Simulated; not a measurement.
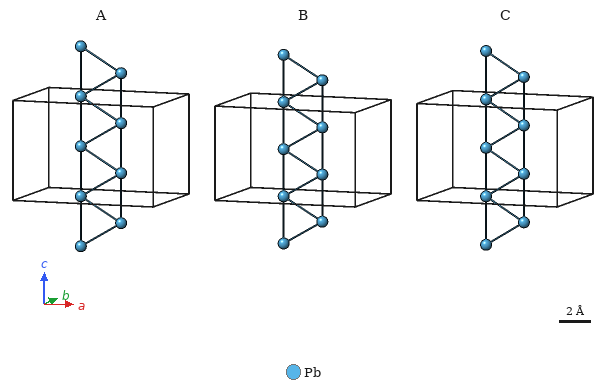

3 geometries from one relaxation of a wire of composition Pb, in shuffled order. The picture is a ball-and-stick view of the 2 repeat of the cell, with the vacuum cut short, seen slightly off an axis.

Case: strip chain of atoms.

Theory: DFT PBEsol, scalar-relativistic, plane waves, PAW. Settings: plane-wave cutoff 420 eV; k-point mesh 1 × 1 × 19; occupations gaussian; smearing width 0.05 eV; collinear spin; cell relaxed at fixed a, b, alpha, beta, gamma; force threshold 0.01 eV/Å; at most 45 steps.

**Put them in the order of the run, from the start to the converged end.**

A, C, B. They are steps 0, 1, 4, at +0.139 eV per cell of the calculation, +26.6 meV per cell of the calculation relative to the last. After 3 accepted moves (4 points after the start) the energy has fallen by 0.139 eV per cell of the calculation. The largest force component goes from 0.59 to 0.0043 eV/Å. The SCF was repeated once at an unchanged geometry on a basis and grid sized afresh for the cell, which shifted the energy by 0.3 meV per cell of the calculation at most. The largest moves relative to the structure's centre, 0.055 Å, are those of Pb atoms. Along the periodic axis the drawn cell goes c 6.657 → 6.280 Å (−5.6 %). Some distances before and after: Pb–Pb 3.328 → 3.140 Å, Pb–Pb 3.279 → 3.136 Å. The program noted that the starting moments weren't kept.

Limits of the set-up: the k-point mesh may be coarse for a cell with partly filled bands.

Timing: the PBEsol cell relaxation behind this (2 atoms in its input) took 28 s on 2 threads of Arm Neoverse V2, with a peak memory of 0.6 GiB. Launch command: `dft run input.yaml --threads 2 --pin off --max-ram 5120MiB --backend cpu --events-out ev --progress --plain --runs-dir out`. The host was shared, and the program was a development build.
